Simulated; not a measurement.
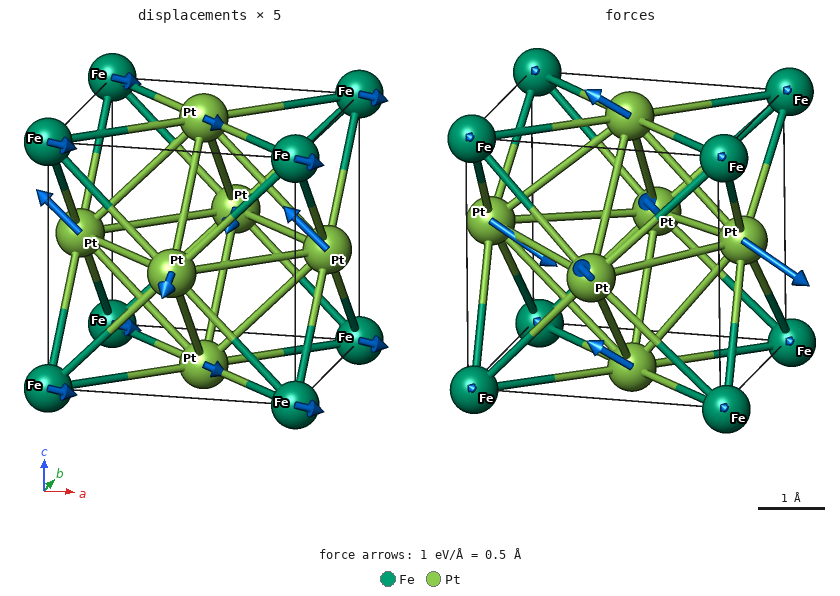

Left: a crystal of FePt$_{3}$ (built on the FePt3-type type), with blue arrows for the displacements applied to it (without the part that the change of the cell carries along). Right: the displaced structure with the computed forces. Besides, the cell is strained by +2.9 % roughly along [1 0 −1], +1.9 % roughly along [1 3 1], +0.7 % along [2 −1 2] (volume +5.5 %). A ball-and-stick model of the cell of the calculation, seen slightly off an axis.

The calculation used DFT r2SCAN, scalar-relativistic, plane waves, PAW. (plane-wave cutoff 500 eV; k-point mesh 10 × 10 × 10; occupations gaussian; smearing width 0.05 eV; collinear spin)

How do the forces relate to the distortion?

Answer. Atoms are displaced by up to 0.19 Å (root mean square over those that move 0.13 Å) relative to the cell: Fe 0.10 Å along [3 2 −1]. No relaxation follows. Among the bonded contacts that change: Pt–Pt 2.750 → 2.564 to 3.096 Å, Fe–Pt 2.750 → 2.663 to 2.934 Å. The space group (tolerance 0.01 Å) goes from Pm-3m (No. 221) to P1 (No. 1). The energy rises by 117 meV per atom. Pressure: 0.0 GPa before, −7.2 GPa after. The principal stresses (compression positive) are −4.4 GPa along [3 −1 −3], −6.8 GPa along [1 −1 1], −10.5 GPa along [2 3 1]. The largest force is 2.6 eV/Å, on a Pt atom. The forces mostly point back along the displacements (cosine −0.85). The absolute magnetisation per cell goes from 5.10 to 5.28 μB (net moment 4.76 and 4.92 μB).

Timing: of two timed runs behind this (r2SCAN single point; inputs of 4 atoms), the shorter needed 18 s of wall time and the longer 4.7 min, on 4 threads of Arm Neoverse V2. Launch command: `dft run input.yaml --threads 4 --pin off --max-ram 7168MiB --backend cpu --events-out ev --progress --plain --runs-dir out`. The hosts were shared with other jobs. The program was a development build.
